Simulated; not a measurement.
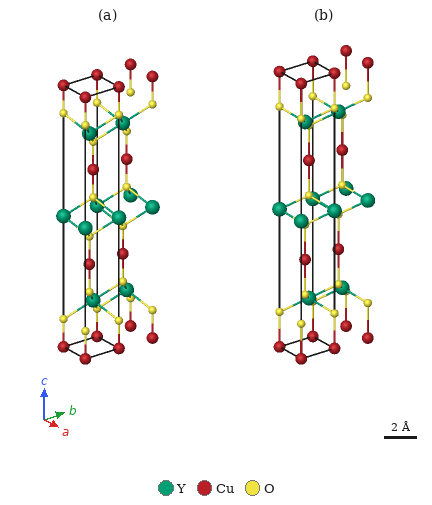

Left: crystalline YCuO2 (set up in R-3m) in its unrelaxed database cell. Right: the same structure after one change, at the same scale. Style: ball-and-stick. Shown: the conventional cell (3 times the calculation's cell), repeated 1 × 2 × 1 with one cell outlined, slightly off an axis. Lengths and directions refer to the drawn axes.

Theory: DFT PBE, scalar-relativistic, plane waves, PAW. Settings: plane-wave cutoff 420 eV; k-point mesh 6 × 6 × 6; occupations gaussian; smearing width 0.02 eV; no spin polarisation.

What was changed?

Answer. The cell is strained by +5.3 % along c and −0.7 % across it (volume +3.7 %) and the O atoms are displaced by 0.37 Å relative to the cell. No relaxation follows.

What does the change do?

Answer. It costs 669 meV per atom. Pressure: 2.5 GPa before, 12.5 GPa after. The principal stresses (compression positive) are −9.1 GPa along c and 23.3 GPa across it. The largest forces, 5.7 eV/Å, act on 2 O atoms of the calculation's cell. The forces point straight back along the displacements (cosine −1.00). The gap on the k-mesh goes from 2.68 to 0.90 eV. Near-neighbour distances before and after: Cu–O 1.811 → 2.279 Å, O–Y 2.282 → 2.143 Å. The space group stays R-3m (No. 166).

Time and hardware: of two timed runs behind this (PBE single point; inputs of 4 atoms), the shorter took 2 s of wall time and the longer 2.1 s, on one thread of Intel Xeon 6975P-C (Granite Rapids). Launch command: `dft run input.yaml --threads 1 --pin off --max-ram 2560MiB --backend cpu --events-out ev --progress --plain --runs-dir out`. The hosts were shared, so the times are rough. The program was a development build.
